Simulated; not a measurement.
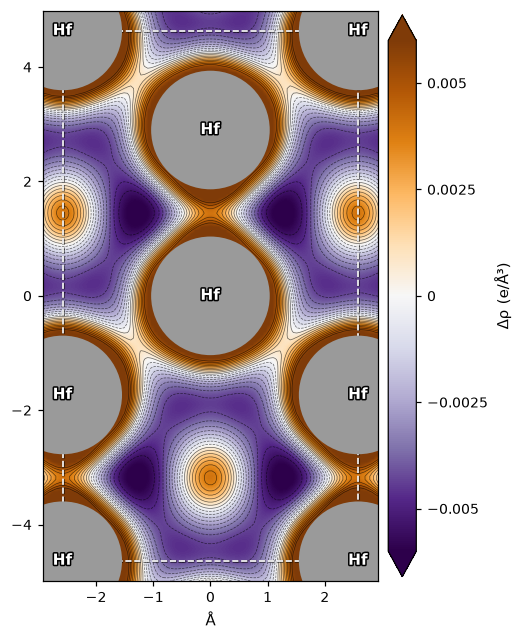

Hf₂Si: difference of two self-consistent densities at the same geometry, ρ(LDA) − ρ(PBE), on the (11̄0) plane of the conventional cell. Grey discs cover the cores, where the PAW densities can't be compared. Cores are masked to 1.0 Å (Hf) and 0.8 Å (Si).

Space group I4/mcm. The cell comes from a database of computed structures, not from a measurement.

Both runs: unnamed code, scalar-relativistic, plane waves and PAW, same cutoff, k-points and PAW files (made with PBE).

What differs between the two levels of theory?

Against PBE, and outside the masked cores, the largest gain lies at the edge of the masked core of Hf, and the largest loss, 0.006 e/Å³, lies 1.9 Å from a hafnium nucleus.
Bader charges are Hf +0.76 and Si −1.51 e with PBE and Hf +0.68 and Si −1.36 e with LDA. Among metals such charges hang on how the charge between the atoms is shared out.
At this volume the pressure is 2 GPa with PBE and −6 GPa with LDA.

Run times: of two timed runs behind this (inputs of 6 atoms), the shorter took 31 s of wall time and the longer 35 s, on 2 threads of Arm Neoverse V1. The hosts were shared, so the times are rough. The program was a development build.
